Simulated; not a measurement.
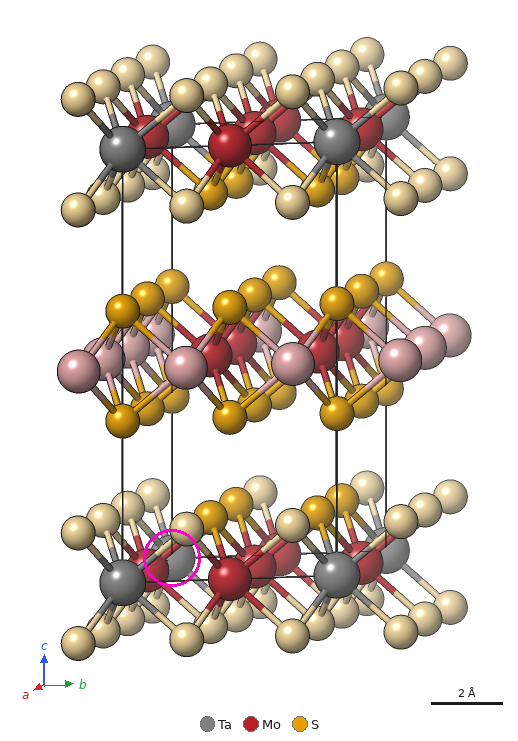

The figure gives a ball-and-stick picture of the atoms, viewed slightly off an axis. One simulation cell is framed, with atoms on its boundary repeated. Atoms of adjacent cells appear where they bond to atoms in the box, in fainter colours.

The composition is TaMo₇S₁₆.

> To which atoms is each Mo bonded?

Each Mo has six S in a trigonal prismatic arrangement at about 2.4 Å. Some metal-metal contacts may not be counted.

> What extended units do the bonds make?

The contacts within bonding distance build TaMo3S8 and MoS2 layers parallel to (001).

Its origin is a structure as deposited in the Crystallography Open Database, repeated into a supercell with a point defect put in. The atoms were relaxed in a fixed cell with DFT, PBE, plane-wave PAW, scalar-relativistic.

Run time: a run of the calculation behind this (24 atoms in its input) took 4.4 min of wall time on 4 threads of Arm Neoverse V2, with a peak memory of 2.8 GiB. The host was shared, so the time is rough. The program was a development build.
